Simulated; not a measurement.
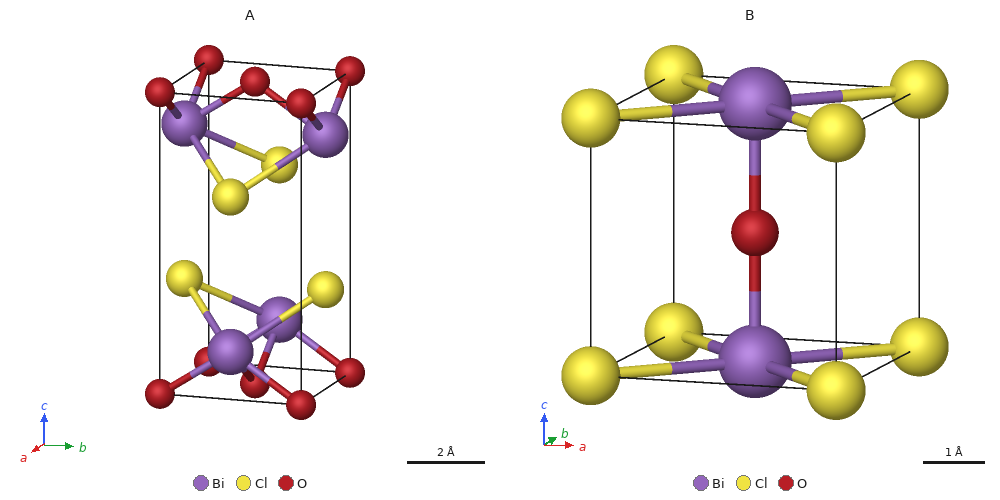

Two structures of BiClO, each relaxed to rest (conventional cells in solid outline, small ones repeated, not to one scale). Method: DFT PBE, scalar-relativistic, plane waves, PAW, without spin polarisation.

**Which two forms are compared?**

A: PbFCl type, P4/nmm. B: 3 atoms a cell on a primitive tetragonal lattice, P4/mmm.

**Which structure is more stable?**

A is lower, by 557 meV/atom at this level of theory (energies at zero smearing). Volumes: A 20.7, B 26.0 Å³/atom.

One or both may be structure types tried for this composition rather than known phases.

Cost: of two timed runs behind this (PBE cell relaxation), the shorter took 66 s of wall time and the longer 4 min, on one thread of Arm Neoverse N1 or Arm Neoverse V1. Shared hosts; development build.
